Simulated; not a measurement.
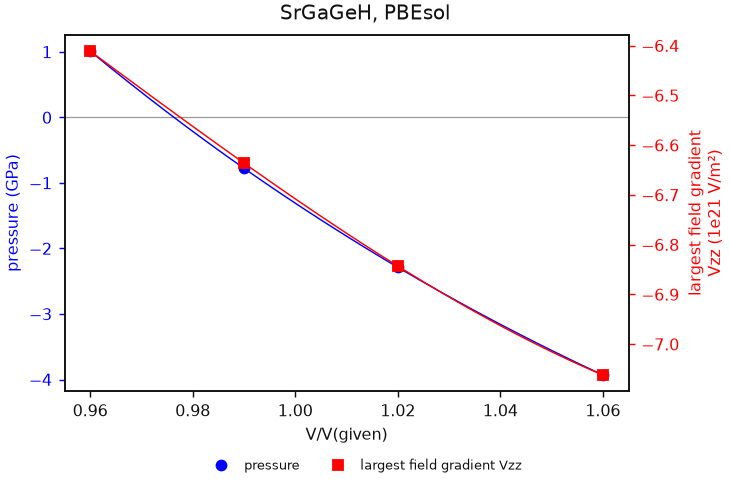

The figure shows the pressure and largest field gradient Vzz against V/V(given) for SrGaGeH, space group P3m1 (No. 156).

Cell as given: a = 4.222 Å, b = 4.222 Å, c = 4.969 Å, α = 90.00°, β = 90.00°, γ = 120.00°; 4 atoms.

Method: periodic Kohn-Sham DFT of a crystal at fixed atoms, scaled to the stated factor times the given cell; pressure positive in compression. Level: PBEsol.

```
       setting             value
        method  all-electron PAW
    relativity            scalar
        k mesh             8×8×6
   occupations       Fermi–Dirac
smearing width           0.03 eV
       nucleus          Gaussian
```

V(given) is 19.18 Å³/atom.

Give the values behind the plot as a table.

```tsv
V/V(given)	pressure (GPa)	largest field gradient Vzz (1e21 V/m²)
0.96	1.012	-6.411
0.99	-0.776	-6.636
1.02	-2.287	-6.843
1.06	-3.932	-7.062
```

Keep in mind: small gap, it may come from the mesh; the atomic fractions, and in a volume scan the shape, are frozen while scaling, which makes layered, chain and framework solids too stiff.

Cost: 4 timed runs behind this (inputs of 4 atoms) took 34 to 37 s of wall time each, on one thread of Arm Neoverse V1. Launch command: `dft run input.yaml --threads 1 --pin off --max-ram 4096MiB --backend cpu --events-out ev --progress --plain --runs-dir out`. The hosts were shared with other jobs. The program was a development build.
